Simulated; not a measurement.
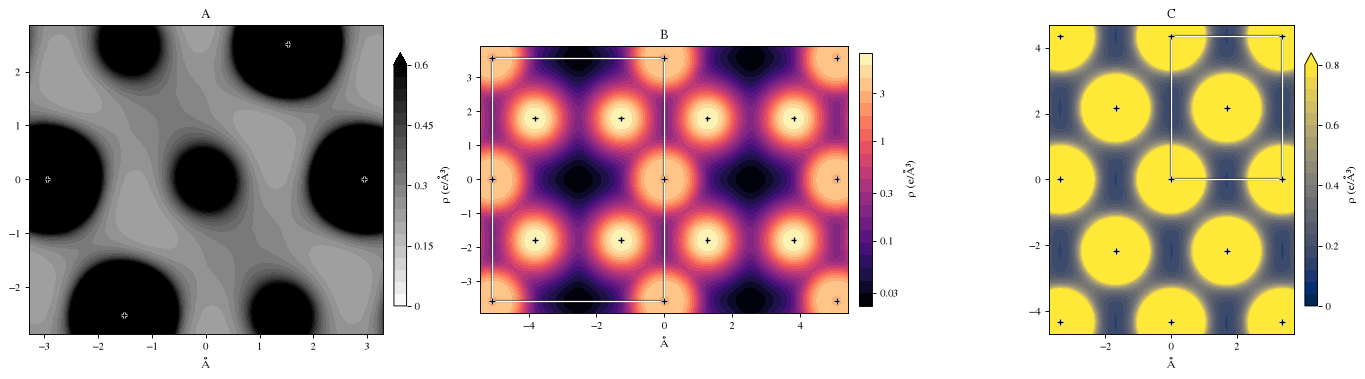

The valence electron density of 3 systems, each on a plane through atoms (crosses mark nuclei in the plane).

These are results of DFT r2SCAN, scalar-relativistic, plane waves, PAW, not measurements.

System 1: Ta, the (11̄0) plane of the calculation cell. Space group P6₃/mmc; a cell that goes back to a database of computed crystals (as listed there, or changed since), not necessarily the ambient phase.

```
CELL_PARAMETERS angstrom
-2.88799 0.00000 0.00000
0.00000 5.00214 0.00000
1.44399 -2.50107 -5.11811
ATOMIC_POSITIONS crystal
Ta 0.12500 0.79167 0.25000
Ta 0.62500 0.29167 0.25000
Ta 0.87500 0.20833 0.75000
Ta 0.37500 0.70833 0.75000
```

System 2: Pt, the (11̄0) plane of the conventional cell. Space group I4/mmm; a cell that goes back to a database of computed crystals (as listed there, or changed since), not necessarily the ambient phase; computed pressure about −7 GPa in this cell.

```
Pt
1.0
     3.06936    0.00000    0.00000
     0.00000    3.06936    0.00000
     0.00000    0.00000    3.37630
Pt
2
Direct
  0.00000 0.00000 0.00000
  0.50000 0.50000 0.50000
```

System 3: ZrO$_{2}$, the (101) plane of the conventional cell. Space group Fm-3m; computed pressure about 3 GPa in this cell.

```yaml
crystal:
  lattice:
    - [5.07000, 0.00000, 0.00000]
    - [0.00000, 5.07000, 0.00000]
    - [0.00000, 0.00000, 5.07000]
  atoms:
    - { symbol: Zr, position: [0.00000, 0.00000, 0.00000] }
    - { symbol: Zr, position: [0.50000, 0.50000, 0.00000] }
    - { symbol: Zr, position: [0.50000, 0.00000, 0.50000] }
    - { symbol: Zr, position: [0.00000, 0.50000, 0.50000] }
    - { symbol: O, position: [0.25000, 0.25000, 0.25000] }
    - { symbol: O, position: [0.75000, 0.75000, 0.25000] }
    - { symbol: O, position: [0.75000, 0.25000, 0.75000] }
    - { symbol: O, position: [0.25000, 0.75000, 0.75000] }
    - { symbol: O, position: [0.75000, 0.25000, 0.25000] }
    - { symbol: O, position: [0.25000, 0.75000, 0.25000] }
    - { symbol: O, position: [0.25000, 0.25000, 0.75000] }
    - { symbol: O, position: [0.75000, 0.75000, 0.75000] }
```

**Match each panel to its system.**

Panel A is system 1, Ta: the plane holds Ta. Ta–Ta (2.89 Å): ρ at the midpoint is about 0.3 e/Å³. Panel B is system 3, ZrO$_{2}$: the plane holds Zr and O. Zr–O (2.20 Å): the density is about 0.53 e/Å³ at the midpoint. Panel C is system 2, Pt: the plane holds Pt. Pt–Pt (2.75 Å): ρ at the midpoint is about 0.39 e/Å³.

Time and hardware: 3 timed runs behind this (r2SCAN single point) took 6.9 s to 2.9 min of wall time each, on one thread of Intel Xeon at 2.5 GHz (Skylake/Cascade Lake). Launch command: `dft run input.yaml --threads 1 --pin off --max-ram 2560MiB --backend cpu --events-out ev --progress --plain --runs-dir out`. The hosts were shared, so the times are rough. The program was a development build.
